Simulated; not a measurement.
Input file:

```
crystal:
  lattice:
    - [0.0, -4.125226, 0.0]
    - [4.125226, 0.0, 0.0]
    - [-2.062613, 2.062613, 6.609029]
  atoms:
    - { symbol: K, position: [0.355244, 0.355244, 0.710488] }
    - { symbol: K, position: [0.644756, 0.644756, 0.289512] }
    - { symbol: Co, position: [0.0, 0.0, 0.0], spin: 2.55 }
    - { symbol: F, position: [0.0, 0.5, 0.0], spin: 0.08 }
    - { symbol: F, position: [0.5, 0.0, 0.0], spin: 0.08 }
    - { symbol: F, position: [0.845836, 0.845836, 0.691672], spin: 0.05 }
    - { symbol: F, position: [0.154164, 0.154164, 0.308328], spin: 0.05 }
magnetization:
  spin_polarized: true
basis:
  ecutwfc: 500
  fft_grid_basis: typed
kpoints:
  mp_grid: { grid: [6, 6, 6] }
hamiltonian:
  xc: pbesol
  pseudopotentials: { kind: paw }
scf:
  occupations: { method: gaussian, width: 0.05 }
  n_extra_bands: 10
output:
  forces: true
  stress: false
  eigenvalues: true
  bader: false
  write_density: false
  volumetric_format: npy
  populations: true
  band_densities:
    - { e_range: [-0.25, 0.25] }
    - { e_range: [-1.2, 0.0] }
    - { e_range: [0.0, 1.2] }
    - { e_range: [-3.15, -2.08] }
    - { e_range: [-2.08, -1.04] }
    - { e_range: [-3.16, 0.44] }
    - { e_range: [-7.86, -3.79] }
  dos:
    e_range: [-30, 8]
    de: 0.02
    method: { smearing: { sigma: 0.03, scheme: gaussian } }
    projected: { site_lists: { Co: [Co], F: [F], K: [K] } }
checkpoint:
  read: start.run
  write: ck
  compress: false
  write_wavefunctions: false
  write_every: 100000
```

Command:

```sh
dft run input.yaml --threads 2 --pin off --max-ram 4096MiB --backend cpu --events-out ev --progress --plain --runs-dir out
```

The picture shows the conventional cell (a = 4.13 Å, b = 4.13 Å, c = 13.22 Å, α = 90.00°, β = 90.00°, γ = 90.00°).

Space group I4/mmm; the calculation finds a residual pressure of about −3 GPa at this fixed cell; spin-polarised. It comes out metallic at this level (no Hubbard term), which in such compounds can be an artefact. Net moment 3.0 μB in the 7-atom cell of the calculation; other magnetic orders weren't tried. The cell comes from a database of computed structures, not from a measurement.

The calculation used an electronic-structure code, DFT PBEsol, scalar-relativistic, plane waves, PAW.

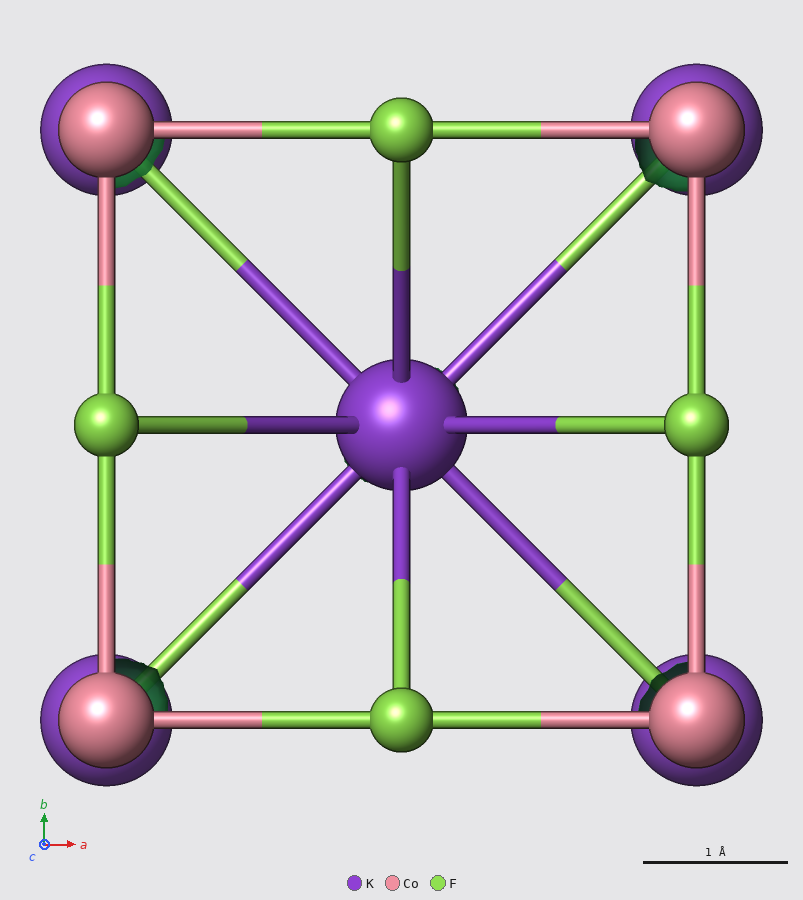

K$_{2}$CoF$_{4}$. Density of the Kohn–Sham states from −2.1 to −1.0 eV about the Fermi level (the middle third of the occupied valence band), scaled to one electron a cell: green surface at 0.5 1/Å³, in the conventional cell seen along the c axis.

In a PAW calculation such maps are meaningful between the atoms, not at the nuclei.

### Which atoms and orbitals make up these states?

Löwdin projections on the PAW files' atomic orbitals give Co 3d (80 %) and F 2p (20 %).
- In space (atomic cells sized by Bader volumes) the density divides as Co about 75 %, F about 25 % and K little.
- It nearly vanishes midway along the shortest F–K contact.
- Its net spin polarisation is +100 % (up less down).
- Little of the density lies between the atoms' surroundings.

The run took 24 s on 2 threads of Intel(R) Xeon(R) Processor @ 2.70GHz (shared host), peak memory 0.81 GiB.
